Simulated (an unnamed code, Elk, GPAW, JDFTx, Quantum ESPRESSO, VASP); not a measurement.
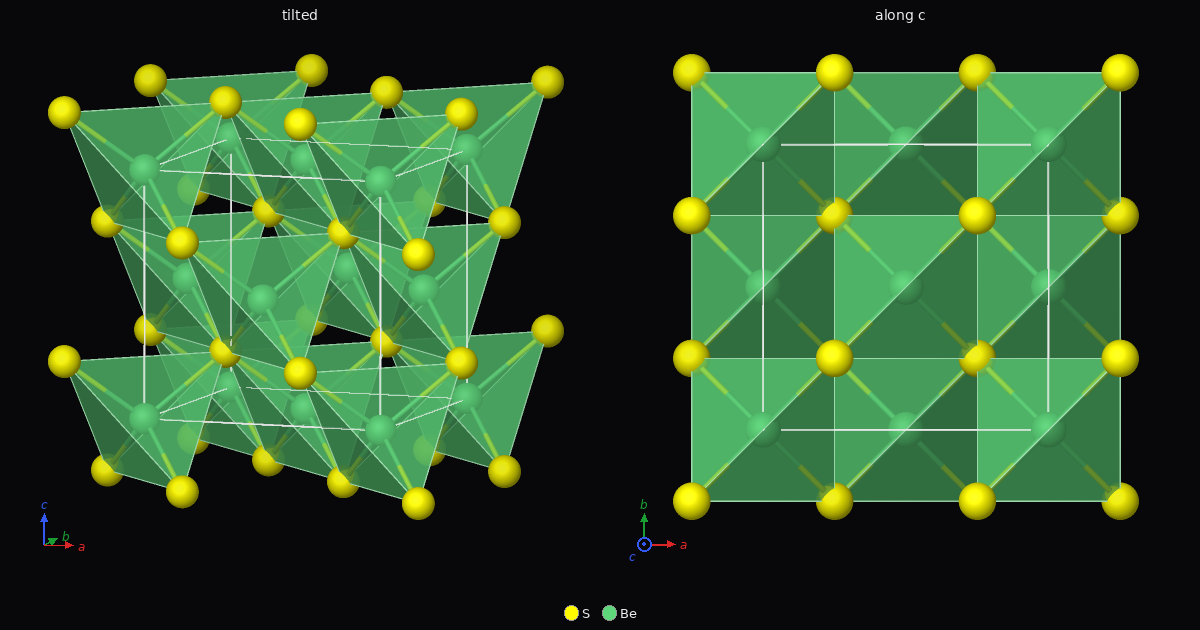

BeS, zinc blende type, space group F-43m (No. 216), a = 4.850 Å, b = 4.850 Å, c = 4.850 Å, α = 90.00°, β = 90.00°, γ = 90.00° (14.26 Å³/atom). A polyhedral rendering, viewed slightly off an axis and along the c axis. The outline marks the conventional unit cell. Some neighbours outside the box are added. The cell is a structure as deposited in the Crystallography Open Database.

The cell was scaled uniformly, at fixed shape and fractional positions, in eight programs or potential sets. Alike in all runs: functional PBE; k mesh 9 × 9 × 9 on the run's cell of 2 atoms; occupations fermi-dirac, width 0.05 eV; no spin polarisation; no spin-orbit coupling.

Energies from Elk (all-electron):

| volume (Å³/atom) | E − E(lowest point) (meV/atom) |
| --- | --- |
| 13.405 | 26.86 |
| 13.690 | 14.14 |
| 13.975 | 5.68 |
| 14.261 | 1.08 |
| 14.546 | 0.00 |
| 14.831 | 2.12 |
| 15.116 | 7.15 |

Fit a third-order Birch-Murnaghan equation of state to these points.

Answer. V0 = 14.50 Å³/atom (a0 = 4.876 Å), B0 = 92.8 GPa and B0′ = 3.8. V0 lies 1.6 % above the volume of the cell as given.

The same fit in all programs:

| program | V0 (Å³/atom) | a0 (Å) | B0 (GPa) | B0′ |
| --- | --- | --- | --- | --- |
| Elk (all-electron) | 14.50 | 4.876 | 92.8 | 3.8 |
| JDFTx (PseudoDojo 0.5 standard with smoothed tails) | 14.52 | 4.879 | 93.2 | 3.8 |
| GPAW (PAW data 1.2.1) | 14.60 | 4.888 | 92.9 | 3.8 |
| unnamed code (unnamed-code PAW soft_1) | 14.49 | 4.876 | 92.9 | 3.8 |
| unnamed-code LAPW (all-electron) | 14.49 | 4.876 | 92.8 | 3.8 |
| JDFTx (PseudoDojo 0.5 standard) | 14.52 | 4.879 | 93.2 | 3.8 |
| Quantum ESPRESSO (SSSP 1.3 efficiency) | 14.51 | 4.878 | 92.9 | 3.8 |
| VASP (PBE potentials, release 64 S, Be) | ? | ? | ? | ? |

What does VASP (PBE potentials, release 64 S, Be) give?

Answer. V0 = 14.50 Å³/atom, a0 = 4.877 Å, B0 = 92.8 GPa and B0′ = 3.8. The other rows span 14.49 to 14.60 Å³/atom and 92.8 to 93.2 GPa.

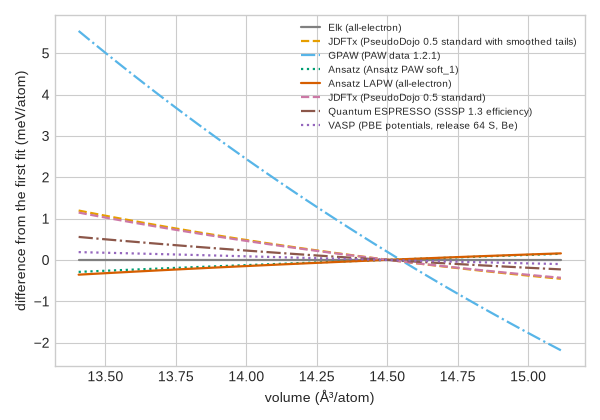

Each fitted curve, counted from its own minimum, less that of Elk (all-electron). With one functional throughout, the spread comes from potentials, basis sets and numerical settings; B0′ is uncertain by a few tenths over so narrow a range.

Wall times with 2 atoms in the input, where recorded: PBE equation of state in the unnamed code (2 runs), 6.9 to 53 s each on one thread. The times give a sense of scale. The hosts were shared, so the times are rough. The unnamed code was a development build. Quantum ESPRESSO was version 7.5.
